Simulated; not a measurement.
Run report: MgSn4O8 (charge +2), nudged elastic band (part 2 of 2)

The same run, continued: MgSn4O8 (defect cell, 13 atoms in the cell, total charge +2); DFT PBE, scalar-relativistic, plane waves, PAW, no spin polarisation; cutoff 420 eV, 3×3×3 k-mesh, Gaussian smearing of 0.02 eV. The structure derives from a Materials Project entry. It belongs to a series of runs on one base structure; here: climbing-image band for the jump of Mg by 3.21 A.

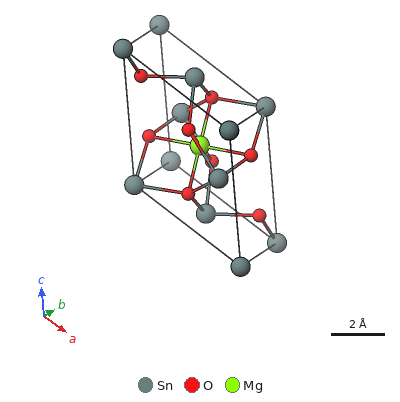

Fig. 1: The starting structure (ball-and-stick view of the cell of the calculation, seen slightly off an axis). An atom can appear more than once, as a periodic image.

**Output, continued**
```
  k-point 0: bands = ["-62.6077", "-29.4082", "-29.3729", "-29.3727", "-10.9266", "-10.6116", "-10.5710", "-10.3104", "-10.3103", "-10.1767", "-10.0160", "-9.9996", "-9.9991", "-9.9816", "-9.9437", "-9.9435", "-9.9243", "-9.8852", "-9.8639", "-9.8401", "-9.8390", "-9.8387", "-9.7846", "-9.7841", "-8.8017", "-7.1158", "-7.1143", "-6.9502", "-6.9466", "-6.1404", "-6.0708", "-5.5930", "2.0163", "2.2362", "2.2370", "4.8439", "5.0250", "5.9927", "5.9939", "5.9986", "6.3226", "7.3117", "7.3741", "7.3761", "7.4257", "7.9213", "8.0023", "8.4555", "8.4830", "8.4838", "8.6678", "8.6686", "8.8105", "9.1245", "9.1262", "9.4070", "10.3853", "14.1007", "14.1019", "15.2226", "15.7437", "15.7463", "17.8808", "18.4044", "19.2577", "19.4696", "19.8522", "19.8560", "20.3467"]
  k-point 1: bands = ["-62.6077", "-29.4082", "-29.3729", "-29.3727", "-10.8325", "-10.7586", "-10.6723", "-10.3917", "-10.0825", "-10.0744", "-10.0460", "-10.0323", "-9.9932", "-9.9847", "-9.9338", "-9.9187", "-9.8997", "-9.8892", "-9.8638", "-9.8470", "-9.8326", "-9.8283", "-9.7909", "-9.7904", "-8.4763", "-7.6052", "-7.3953", "-7.3426", "-6.5751", "-5.9908", "-5.8359", "-5.7301", "2.6408", "2.7982", "2.8631", "4.4877", "4.8136", "5.0890", "5.5392", "5.9617", "6.4182", "6.5159", "7.0332", "7.3912", "7.4387", "7.9987", "8.0652", "8.3088", "8.3632", "8.4537", "8.6385", "8.6892", "8.7951", "8.8549", "8.9658", "9.2886", "12.3347", "14.3988", "14.7752", "14.8402", "16.3447", "16.5231", "17.5594", "17.8624", "19.5580", "19.7083", "19.8733", "20.1641", "20.4601"]
  k-point 2: bands = ["-62.6077", "-29.4082", "-29.3729", "-29.3727", "-10.7790", "-10.6638", "-10.4935", "-10.4163", "-10.3157", "-10.2117", "-10.1074", "-10.0776", "-9.9730", "-9.9539", "-9.9227", "-9.9144", "-9.9098", "-9.8787", "-9.8657", "-9.8630", "-9.8370", "-9.8277", "-9.8011", "-9.7987", "-8.4801", "-7.5886", "-7.0820", "-6.8826", "-6.7639", "-6.3472", "-6.0068", "-5.7383", "2.3681", "2.7571", "3.1210", "4.9537", "5.3775", "5.5001", "5.7081", "6.0854", "6.2149", "6.3673", "6.8034", "7.0087", "7.1608", "7.5424", "7.8144", "8.1128", "8.3179", "8.4548", "8.5337", "8.5912", "8.7450", "8.9671", "9.1262", "9.2742", "12.5360", "14.2391", "14.7746", "15.3157", "16.7371", "16.9298", "17.8611", "18.3152", "18.5916", "19.0120", "19.7168", "20.0845", "20.4299"]
  k-point 13: bands = ["-62.6077", "-29.4083", "-29.3730", "-29.3728", "-10.7759", "-10.7503", "-10.5610", "-10.5056", "-10.3007", "-10.0658", "-10.0327", "-10.0083", "-9.9972", "-9.9778", "-9.9532", "-9.9257", "-9.9069", "-9.8907", "-9.8642", "-9.8536", "-9.8444", "-9.8236", "-9.7894", "-9.7746", "-8.0852", "-7.4555", "-7.2311", "-7.1472", "-7.0782", "-6.2829", "-5.9557", "-5.8134", "2.7193", "3.1724", "3.4502", "4.4647", "4.9671", "5.3964", "5.6546", "6.0368", "6.5308", "6.7137", "6.8507", "7.2231", "7.3479", "7.4486", "7.8069", "8.0047", "8.2118", "8.2990", "8.3266", "8.3872", "8.5287", "8.7390", "8.9485", "9.0159", "13.2424", "14.2071", "14.7626", "15.1929", "16.6703", "16.9046", "17.6041", "18.7456", "19.4048", "19.5091", "19.7913", "20.1843", "20.2957"]
this run last wrote the band of iteration 9 to [file]
--- NEB band (7 images, 9 band iterations, 412 SCF iterations) ---
  forward barrier  = 0.303506 eV
  backward barrier = 0.303506 eV
  lagrangian_above_aufbau_ev (what the smearing adds, to first order; not taken off the barriers): saddle image -0.000000 eV, end points -0.000000 and -0.000000 eV
  climbing image's point = of an order that was not read
  energies are F+E_penalty+E_count in eV, relative to image 0
  image     s (Å)  Δ vs image 0  max|band force component| (eV/Å)
      0    0.0000      0.000000                                 —
      1    0.7931      0.264023                          3.236e-2
      2    1.5862      0.148403                          4.040e-2
      3    2.3793      0.047139                          3.946e-2
  *   4    3.1724      0.303506                          1.250e-2
      5    3.6993      0.154187                          2.172e-2
      6    4.2261      0.000000                                 —
  climbing-image geometry (image 4):
  cell:  # Å, volume = 150.9258 Å³
    - [-4.8265176762, 0.0, 3.2381666376]
    - [4.8265176762, 0.0, 3.2381666376]
    - [0.0, 4.8283676354, -3.2381666376]
  atoms:
    - { symbol: Sn, position: [0.26538631474013324, 0.710058308115131, 0.4816668384887833] }
    - { symbol: Sn, position: [0.7283806631992084, 0.2837171732095143, 0.5183210052238426] }
    - { symbol: Sn, position: [-0.027062929236656607, -0.008860281396686289, -0.05506319108777512] }
    - { symbol: Sn, position: [0.5461925334700329, 0.5279982006367684, 0.055050914562307214] }
    - { symbol: O, position: [-0.0340399212888723, 0.2786623481978106, 0.28300531977328547] }
    - { symbol: O, position: [0.5546113000097248, 0.8412935954571753, 0.3477239973379996] }
    - { symbol: O, position: [0.977651095379088, 0.7607638302627477, 0.18741906257853636] }
    - { symbol: O, position: [0.4152035868194698, 0.26352101429679775, 0.2138072937740825] }
    - { symbol: O, position: [0.549703451290998, 0.701394012827308, 0.7861801408194489] }
    - { symbol: O, position: [0.07333424963933205, 0.2902303385230331, 0.8125688287970823] }
    - { symbol: O, position: [0.99355915090668, 0.7068848616776405, 0.6522634654661228] }
    - { symbol: O, position: [0.49564683474832916, 0.18295263839616963, 0.7169828992086317] }
    - { symbol: Mg, position: [0.12822815745586608, 0.12823232759659026, 0.4999942784909857] }
```

**The last band as extended XYZ (Å, eV, eV/Å)**
```
13
Lattice="-4.8265 0.0000 3.2382 4.8265 0.0000 3.2382 0.0000 4.8284 -3.2382" Properties=species:S:1:pos:R:3:forces:R:3 image=0 energy=-30584.79159
Sn    2.7598    2.5351    1.6216    0.0007  -0.0078  -0.0004
Sn   -2.7600    2.2931    1.6218   -0.0014   0.0090  -0.0054
Sn    0.0040   -0.0087    0.0000   -0.0032   0.0137   0.0006
Sn   -0.0040    0.0087    3.2381    0.0020  -0.0114   0.0003
O     1.3475    1.6075    0.2009    0.0024   0.0093  -0.0053
O     1.3407    1.6209    3.0390    0.0058  -0.0064   0.0020
O    -0.7975    0.9676    4.8634   -0.0007   0.0037  -0.0075
O    -1.1408    0.8094    1.6144   -0.0012  -0.0113   0.0046
O     1.1408    4.0193    1.6143    0.0011   0.0095   0.0041
O     0.7977    3.8609   -1.6129    0.0002  -0.0038  -0.0071
O    -1.3411    3.2079    3.0390   -0.0060   0.0040   0.0016
O    -1.3478    3.2210    0.2006   -0.0003  -0.0078  -0.0034
Mg   -0.0002    2.4144    1.6041    0.0005  -0.0009   0.0158
13
Lattice="-4.8265 0.0000 3.2382 4.8265 0.0000 3.2382 0.0000 4.8284 -3.2382" Properties=species:S:1:pos:R:3:forces:R:3 image=1 energy=-30584.52757
Sn    2.7148    2.5135    1.6639    0.0384   0.0138  -0.0294
Sn   -2.7149    2.3150    1.6638   -0.0384  -0.0137  -0.0289
Sn    0.0777   -0.2212   -0.0292   -0.0274   0.0219  -0.0270
Sn   -0.0778    0.2213    3.2090    0.0274  -0.0221  -0.0269
O     1.4727    1.4120    0.1692   -0.0362   0.0473   0.0098
O     1.3584    1.6895    3.0829   -0.0099   0.0003  -0.0469
O    -0.7440    1.0139    4.9753   -0.0073  -0.0186  -0.0556
O    -1.0824    0.8704    1.4997   -0.0471  -0.0399   0.0275
O     1.0823    3.9581    1.4997    0.0471   0.0400   0.0275
O     0.7440    3.8146   -1.5010    0.0073   0.0186  -0.0557
O    -1.3585    3.1390    3.0829    0.0101  -0.0002  -0.0469
O    -1.4728    3.4165    0.1692    0.0361  -0.0475   0.0098
Mg    0.0000    2.4142    1.0206    0.0001   0.0001   0.2427
13
Lattice="-4.8265 0.0000 3.2382 4.8265 0.0000 3.2382 0.0000 4.8284 -3.2382" Properties=species:S:1:pos:R:3:forces:R:3 image=2 energy=-30584.64319
Sn    2.5652    2.4723    1.6553   -0.0611  -0.0503   0.0136
Sn   -2.5653    2.3561    1.6553    0.0613   0.0504   0.0136
Sn    0.1132   -0.3273   -0.0173   -0.0048  -0.1026   0.0325
Sn   -0.1132    0.3274    3.2208    0.0047   0.1026   0.0324
O     1.5718    1.3029    0.1009    0.0993  -0.0782  -0.0145
O     1.4088    1.6601    3.1722    0.0430  -0.0118   0.0554
O    -0.7367    1.0709    5.0563    0.0008   0.0355   0.0701
O    -0.9378    0.9846    1.4448    0.0713   0.0549   0.0231
O     0.9378    3.8439    1.4448   -0.0713  -0.0548   0.0231
O     0.7366    3.7575   -1.4201   -0.0008  -0.0355   0.0701
O    -1.4088    3.1683    3.1722   -0.0430   0.0118   0.0554
O    -1.5718    3.5256    0.1009   -0.0994   0.0782  -0.0145
Mg    0.0000    2.4142    0.3814   -0.0001   0.0000  -0.3602
13
Lattice="-4.8265 0.0000 3.2382 4.8265 0.0000 3.2382 0.0000 4.8284 -3.2382" Properties=species:S:1:pos:R:3:forces:R:3 image=3 energy=-30584.74445
Sn    2.3270    2.3750    1.6219    0.0757   0.0583  -0.0191
Sn   -2.3270    2.4534    1.6219   -0.0757  -0.0583  -0.0190
Sn    0.1209   -0.3444    0.0319    0.0017  -0.0167  -0.0496
Sn   -0.1209    0.3444    3.2700   -0.0018   0.0168  -0.0487
O     1.5972    1.2795   -0.0388    0.0179  -0.0061   0.0048
O     1.4288    1.6378    3.3000    0.0090  -0.0074  -0.0201
O    -0.8748    1.0220    5.0703    0.0595   0.0666  -0.0184
O    -0.7516    1.0853    1.4323   -0.0124   0.0045  -0.0245
O     0.7516    3.7431    1.4323    0.0126  -0.0048  -0.0246
O     0.8748    3.8064   -1.4060   -0.0597  -0.0664  -0.0185
O    -1.4288    3.1906    3.3000   -0.0089   0.0074  -0.0201
O    -1.5972    3.5488   -0.0388   -0.0179   0.0061   0.0047
Mg    0.0000    2.4142   -0.1681    0.0000  -0.0001   0.2527
13
Lattice="-4.8265 0.0000 3.2382 4.8265 0.0000 3.2382 0.0000 4.8284 -3.2382" Properties=species:S:1:pos:R:3:forces:R:3 image=4 energy=-30584.48809
Sn    2.1462    2.3257    1.5989   -0.0039   0.0030   0.0021
Sn   -2.1462    2.5026    1.5989    0.0038  -0.0030   0.0022
Sn    0.0879   -0.2659    0.0620   -0.0063  -0.0120  -0.0026
Sn   -0.0878    0.2658    3.3001    0.0063   0.0120  -0.0026
O     1.5093    1.3665   -0.1243   -0.0023   0.0044   0.0030
O     1.3837    1.6789    3.3942   -0.0001   0.0033   0.0008
O    -1.0468    0.9049    5.0224    0.0014   0.0036   0.0000
O    -0.7321    1.0323    1.5055    0.0013  -0.0034  -0.0013
O     0.7321    3.7960    1.5055   -0.0013   0.0034  -0.0013
O     1.0469    3.9234   -1.4540   -0.0014  -0.0036   0.0000
O    -1.3836    3.1494    3.3942    0.0001  -0.0033   0.0008
O    -1.5092    3.4619   -0.1243    0.0023  -0.0044   0.0030
Mg    0.0000    2.4142   -0.7886    0.0000   0.0000  -0.0042
13
Lattice="-4.8265 0.0000 3.2382 4.8265 0.0000 3.2382 0.0000 4.8284 -3.2382" Properties=species:S:1:pos:R:3:forces:R:3 image=5 energy=-30584.63741
Sn    2.0849    2.3018    1.6000   -0.0748  -0.0065   0.0287
Sn   -2.0848    2.5265    1.6000    0.0747   0.0066   0.0289
Sn    0.0607   -0.1601    0.0368   -0.0380   0.0993  -0.0016
Sn   -0.0606    0.1600    3.2749    0.0380  -0.0995  -0.0019
O     1.4330    1.4693   -0.1734   -0.0642   0.0918  -0.0029
O     1.3414    1.6820    3.4357   -0.0356  -0.0007   0.0793
O    -1.1129    0.8399    4.9611   -0.0471  -0.0504  -0.0033
O    -0.7522    1.0039    1.5477   -0.0239  -0.0257   0.0687
O     0.7523    3.8244    1.5477    0.0238   0.0257   0.0687
O     1.1130    3.9883   -1.5152    0.0471   0.0504  -0.0033
O    -1.3413    3.1462    3.4357    0.0356   0.0006   0.0793
O    -1.4329    3.3590   -0.1734    0.0641  -0.0918  -0.0029
Mg    0.0000    2.4141   -1.2254    0.0001   0.0001  -0.3377
13
Lattice="-4.8265 0.0000 3.2382 4.8265 0.0000 3.2382 0.0000 4.8284 -3.2382" Properties=species:S:1:pos:R:3:forces:R:3 image=6 energy=-30584.79159
Sn    2.0667    2.2933    1.6166   -0.0007   0.0078   0.0004
Sn   -2.0665    2.5352    1.6163    0.0014  -0.0090   0.0054
Sn    0.0040   -0.0087    0.0000   -0.0020   0.0114  -0.0003
Sn   -0.0040    0.0087    3.2381    0.0032  -0.0137  -0.0006
O     1.3478    1.6074   -0.2006    0.0003   0.0078   0.0034
O     1.3411    1.6204    3.4374    0.0060  -0.0040  -0.0016
O    -1.1408    0.8090    4.8620   -0.0011  -0.0095  -0.0041
O    -0.7977    0.9674    1.6129   -0.0002   0.0038   0.0071
O     0.7975    3.8608    1.6129    0.0007  -0.0037   0.0075
O     1.1408    4.0190   -1.6144    0.0012   0.0113  -0.0046
O    -1.3407    3.2075    3.4374   -0.0058   0.0064  -0.0020
O    -1.3475    3.2209   -0.2009   -0.0024  -0.0093   0.0053
Mg    0.0002    2.4139   -1.6041   -0.0005   0.0009  -0.0158
```

This output came from the following input.

**The input**
```yaml
crystal:
  lattice:
    - [-4.8265176762, 0.0, 3.2381666376]
    - [4.8265176762, 0.0, 3.2381666376]
    - [0.0, 4.8283676354, -3.2381666376]
  atoms:
    - { symbol: Sn, position: [0.2270043826, 0.7988116698, 0.5250351989] }
    - { symbol: Sn, position: [0.7738089538, 0.2019671183, 0.4749310248] }
    - { symbol: Sn, position: [-0.0013024753, -0.0004816243, -0.001795266] }
    - { symbol: Sn, position: [0.5013024753, 0.5004816243, 0.001795266] }
    - { symbol: O, position: [0.0578818324, 0.3370724779, 0.3329181089] }
    - { symbol: O, position: [0.4982001732, 0.7759857683, 0.3357041407] }
    - { symbol: O, position: [0.9337666959, 0.7685382807, 0.2003978896] }
    - { symbol: O, position: [0.451268039, 0.2149101786, 0.167634079] }
    - { symbol: O, position: [0.5473113669, 0.7836665973, 0.8324396052] }
    - { symbol: O, position: [0.0681391361, 0.2334063288, 0.7996378311] }
    - { symbol: O, position: [0.9403663209, 0.6625098945, 0.6643956145] }
    - { symbol: O, position: [0.5041470632, 0.2248982569, 0.6670946781] }
    - { symbol: Mg, position: [0.4977225746, 0.4976883255, 0.5000492689] }
total_charge: 2
basis:
  ecutwfc: 420
  xc_grid: 2
kpoints:
  mp_grid: { grid: [3, 3, 3], shift: [0.0, 0.0, 0.0] }
hamiltonian:
  xc: pbe
scf:
  occupations: { method: gaussian, width: 0.02 }
output:
  forces: true
neb:
  images: 5
  f_tol: 0.05
  max_iterations: 70
  order_check: false
  final_atoms:
    - { symbol: Sn, position: [0.2729956174, 0.7011883302, 0.4749648011] }
    - { symbol: Sn, position: [0.7261910462, 0.2980328817, 0.5250689752] }
    - { symbol: Sn, position: [-0.0013024753, -0.0004816243, -0.001795266] }
    - { symbol: Sn, position: [0.5013024753, 0.5004816243, 0.001795266] }
    - { symbol: O, position: [-0.0041470632, 0.2751017431, 0.3329053219] }
    - { symbol: O, position: [0.5596336791, 0.8374901055, 0.3356043855] }
    - { symbol: O, position: [0.9526886331, 0.7163334027, 0.1675603948] }
    - { symbol: O, position: [0.4318608639, 0.2665936712, 0.2003621689] }
    - { symbol: O, position: [0.5662333041, 0.7314617193, 0.7996021104] }
    - { symbol: O, position: [0.048731961, 0.2850898214, 0.832365921] }
    - { symbol: O, position: [1.0017998268, 0.7240142317, 0.6642958593] }
    - { symbol: O, position: [0.4421181676, 0.1629275221, 0.6670818911] }
    - { symbol: Mg, position: [0.0022774254, 0.0023116745, 0.4999507311] }
```

Launched with:
```bash
dft run input.yaml --threads 4 --pin off --max-ram 10240MiB --backend cpu --events-out ev --progress --plain --runs-dir out
```

**Key numbers**

- outcome: converged
- highest image above the start: 0.303 eV
- highest image above the end: 0.303 eV
- electrons treated: 112
- hardware: 4 threads of Intel Xeon @ 2.50GHz (Skylake/Cascade Lake), 32 GiB of memory available, shared host
- wall time: 3.4 min (CPU time 11 min)
- peak memory: 1 GiB

**Remarks**

The cell is charged and computed with a neutralising background, so its energy and pressure depend on the cell and aren't those of a real crystal. The order of the saddle point was not checked.
